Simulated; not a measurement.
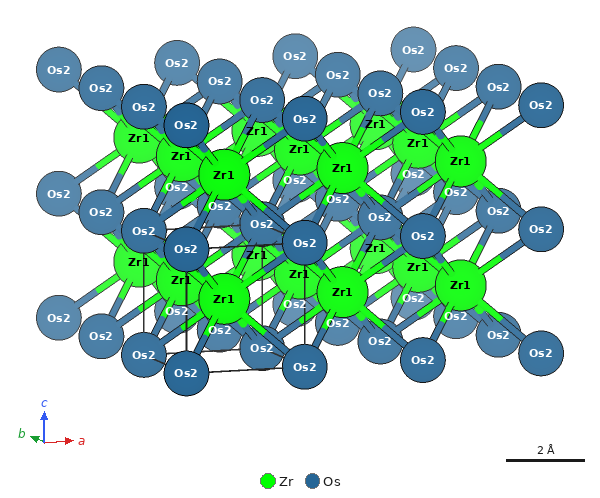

Reference structure: a symmetric starting cell of ZrOs. Style: ball-and-stick. Shown: the cell of the calculation, repeated 3 × 3 × 2 with one cell outlined, slightly off an axis.

The calculation used DFT PBEsol, scalar-relativistic, plane waves, PAW. Settings: plane-wave cutoff 420 eV; k-point mesh 14 × 14 × 14; occupations gaussian; smearing width 0.1 eV; no spin polarisation.

Change: All lengths are scaled by −2.2 % (volume −6.4 %), the atoms keeping their fractional coordinates. No relaxation follows. The starting cell wasn't computed here and needn't be at equilibrium, so pressure and forces aren't due to the change alone.

### What is the effect?

The pressure is 13.1 GPa (not all of it need come from the change, since the unchanged cell can be under pressure at this level too). All forces vanish by symmetry. Near-neighbour distances before and after: Os–Zr 2.826 → 2.764 Å. The space group stays Pm-3m (No. 221).

The changed structure in the same view:

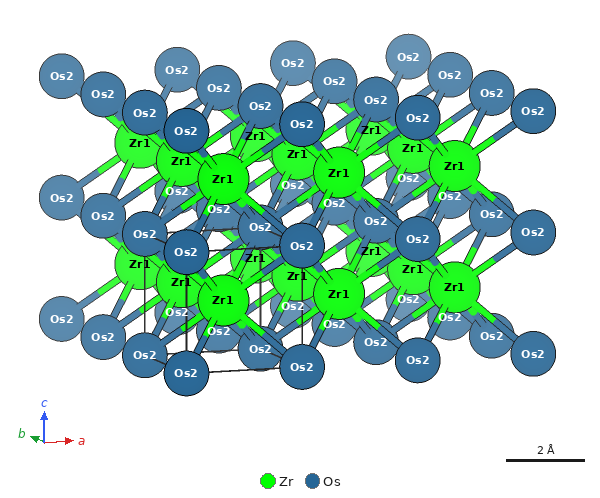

Timing: the PBEsol single point behind this (2 atoms in its input) took 7.5 s (wall time) on one thread (processor not recorded). The command was `dft run input.yaml --threads 1 --pin off --max-ram 1331MiB --backend cpu --events-out ev --progress --plain --runs-dir out`. The program was a development build.
